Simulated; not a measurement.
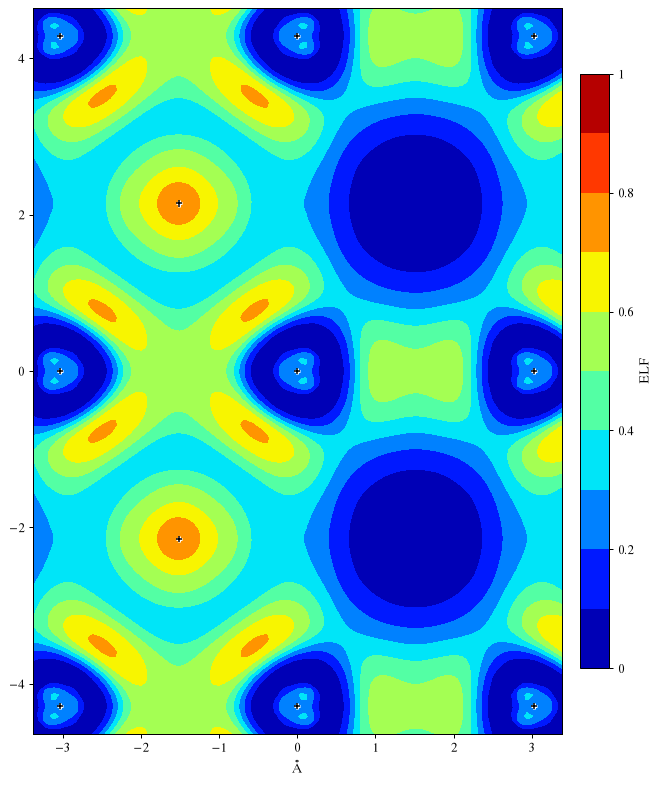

The electron localisation function on a plane through atoms (crosses mark nuclei in the plane).

Level of theory: DFT PBE, scalar-relativistic, plane waves, PAW.

Candidates:
A. NaH, a = 4.83 Å, b = 4.83 Å, c = 4.83 Å, α = 90.00°, β = 90.00°, γ = 90.00°. Space group Fm-3m.
B. Al2Au, a = 6.06 Å, b = 6.06 Å, c = 6.06 Å, α = 90.00°, β = 90.00°, γ = 90.00°. Space group Fm-3m; computed without spin polarisation.
C. BiPt, a = 4.38 Å, b = 4.38 Å, c = 5.53 Å, α = 90.00°, β = 90.00°, γ = 120.00°. Space group P6₃/mmc; changed on purpose from its base cell (volume × 0.97, shape and atoms relaxed); computed pressure about 3 GPa in this cell.

Q: Which system is this?

A: Candidate B: Al2Au on the (101) plane of the conventional cell, which holds Al and Au. Al–Au (2.62 Å): the ELF is about 0.50 at the midpoint.

Wall times: PBE single point (2 atoms), 7 s; PBE cell relaxation (3 atoms), 7.4 s; PBE fixed-volume relaxation (4 atoms), 32 s. They ran on one thread (processor not recorded). Each time covers all that its run computed. The program was a development build.
